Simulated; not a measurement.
**ScAl3: density, localisation and related maps**

Input file:

```
crystal:
  lattice:
    - [0.0, -4.0712986162, 0.0]
    - [0.0, 0.0, -4.0712986162]
    - [12.2138958485, -0.3391391747, 0.3391391747]
  atoms:
    - { symbol: Sc, position: [-0.0208236117, 0.0208236117, 0.2499833333] }
    - { symbol: Sc, position: [-0.0485902783, 0.0485902783, 0.5833166667] }
    - { symbol: Sc, position: [-0.076356945, 0.076356945, 0.91665] }
    - { symbol: Al, position: [0.9930597217, 0.5069402783, 0.0833166667] }
    - { symbol: Al, position: [0.965293055, 0.534706945, 0.41665] }
    - { symbol: Al, position: [0.9375263883, 0.5624736117, 0.7499833333] }
    - { symbol: Al, position: [0.4791763883, 0.5208236117, 0.2499833333] }
    - { symbol: Al, position: [0.4514097217, 0.5485902783, 0.5833166667] }
    - { symbol: Al, position: [0.423643055, 0.576356945, 0.91665] }
    - { symbol: Al, position: [0.4930597217, 1.0069402783, 0.0833166667] }
    - { symbol: Al, position: [0.465293055, 1.034706945, 0.41665] }
    - { symbol: Al, position: [0.4375263883, 1.0624736117, 0.7499833333] }
basis:
  ecutwfc: 420
kpoints:
  mp_grid: { grid: [12, 12, 4] }
hamiltonian:
  xc: pbesol
scf:
  occupations: { method: gaussian, width: 0.15 }
output:
  forces: true
  stress: true
  eigenvalues: true
  write_density: true
  write_potential: true
  elf: true
  volumetric_format: npy
```

Launched as:

```sh
dft run input.yaml --threads 2 --pin off --max-ram 5120MiB --backend cpu --events-out ev --progress --plain --runs-dir out
```

Below, planes, directions and counts refer to the conventional cell (a = 5.76 Å, b = 5.76 Å, c = 12.22 Å, α = 90.00°, β = 92.25°, γ = 90.00°).

Space group Cm; a cell that goes back to a database of computed crystals (as listed there, or changed since), not necessarily the ambient phase; not relaxed (largest force 1.4 eV/Å).

All numbers below come from an electronic-structure code, DFT PBEsol, scalar-relativistic, plane waves, PAW.

In a PAW calculation such maps are meaningful between the atoms, not at the nuclei.

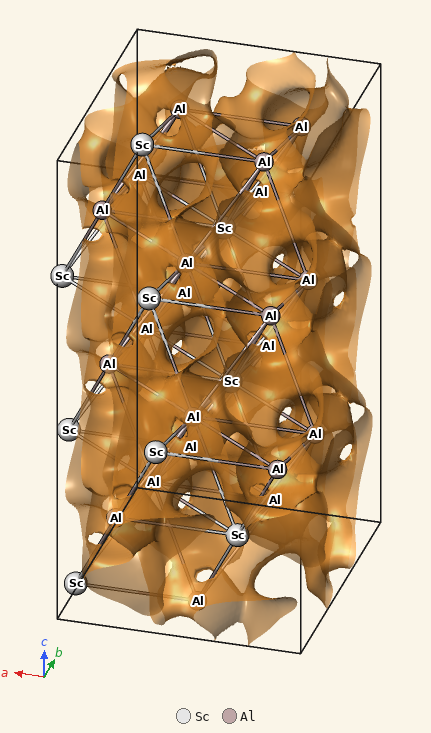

Figure 1. Isosurface of the ELF at 0.6 (orange), seen at an oblique angle. Core shells and regions of very low density are left out. Sticks mark near contacts.

Describe the localisation domains.

Answer. The ELF exceeds this value in one network that runs through the whole crystal, counted in one cell of 24 atoms. Regions shared between cells count once.


Al–Al (2.67 Å): the ELF peaks at about 0.80 between the atoms. Sc–Al (2.67 Å): the ELF peaks at about 0.65 in the valence shell of Al, 1.0 Å from its nucleus, and is about 0.30 at the midpoint.

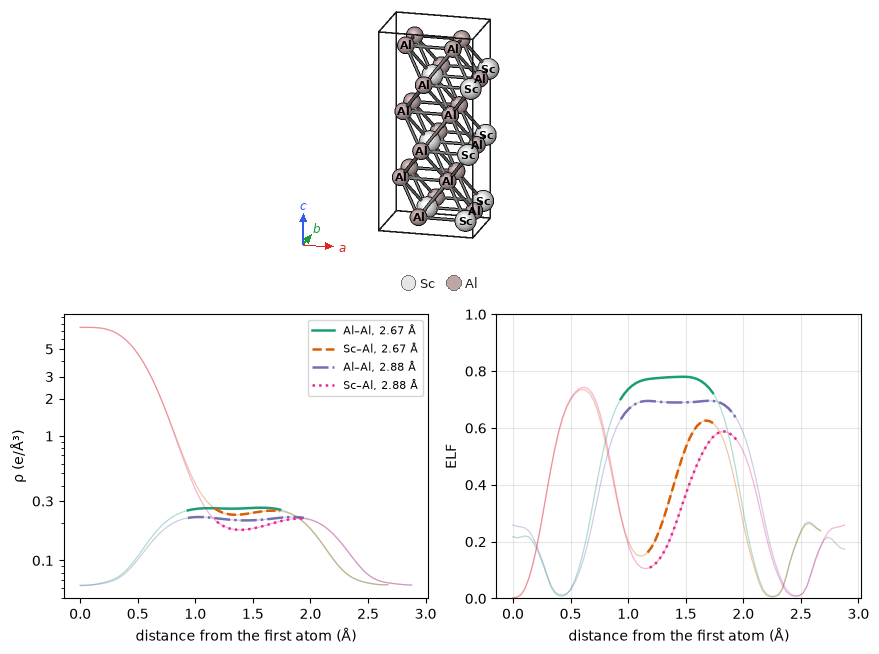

Figure 2. Valence charge density (pseudo) and ELF along straight lines between neighbouring atoms. Thin, pale parts lie inside the atomic spheres. The structure is drawn too.

Compare the contacts.

Answer. Al–Al (2.67 Å): the density is about 0.26 e/Å³ at the midpoint; the ELF peaks at about 0.80 between the atoms.
Sc–Al (2.67 Å): the density is about 0.23 e/Å³ at the midpoint; the ELF peaks at about 0.65 in the valence shell of Al, 1.0 Å from its nucleus, and is about 0.30 at the midpoint.
Al–Al (2.88 Å): ρ is about 0.21 e/Å³ halfway; the ELF peaks at about 0.70 between the atoms.
Sc–Al (2.88 Å): ρ at the midpoint is about 0.18 e/Å³; the ELF peaks at about 0.60 in the valence shell of Al, 1.0 Å from its nucleus, and is about 0.30 at the midpoint: no localised pair shows between them.

Metal or insulator at this level of theory?

Answer. It is metallic or semimetallic at this level of theory: no gap opens.

Time and hardware: the PBEsol single point behind this (12 atoms in its input) took 95 s of wall time on 2 threads of Arm Neoverse V1, with a peak memory of 1.1 GiB. The host was shared, so the time is rough. The program was a development build.
